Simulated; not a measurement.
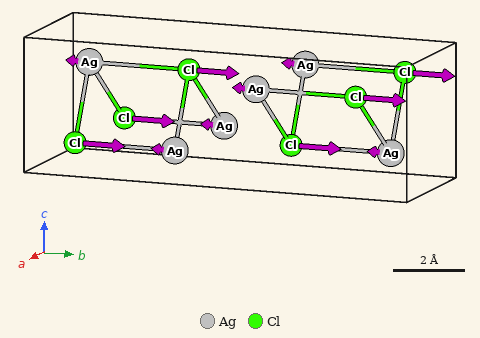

One vibrational mode of solid AgCl at the zone centre of a doubled cell. The purple arrows give the relative displacements of the atoms. A ball-and-stick model of the conventional cell, seen slightly off an axis. Lengths and directions refer to the drawn axes.

All numbers below come from an electronic-structure code, DFT PBE, scalar-relativistic, plane waves, PAW. Settings: plane-wave cutoff 420 eV; k-point mesh 10 × 10 × 4; occupations gaussian; smearing width 0.05 eV; no spin polarisation.

Frequencies are those without the non-analytic (LO–TO) term.

### What mode is this, and where does it lie in the spectrum?

This is a non-degenerate mode at 31i cm⁻¹, the lowest level (the three translations aside). The Cl sublattice moves against the Ag sublattice, along b; the kinetic energy is shared as Cl 75 %, Ag 25 %. It repeats in both halves of the doubled cell: it is a zone-centre mode of the crystal. The frequency is imaginary, so the structure is unstable against this distortion. Freezing in the drawn pattern lowers the space group from Cmcm to Amm2 (No. 38).

Timing: the PBE phonon run behind this took 6.2 min of wall time on 2 threads of Arm Neoverse V2, with a peak memory of 1.4 GiB. The command was `dft run input.yaml --threads 2 --pin off --max-ram 5120MiB --backend cpu --events-out ev --progress --plain --runs-dir out`. The host was shared, and the program was a development build.
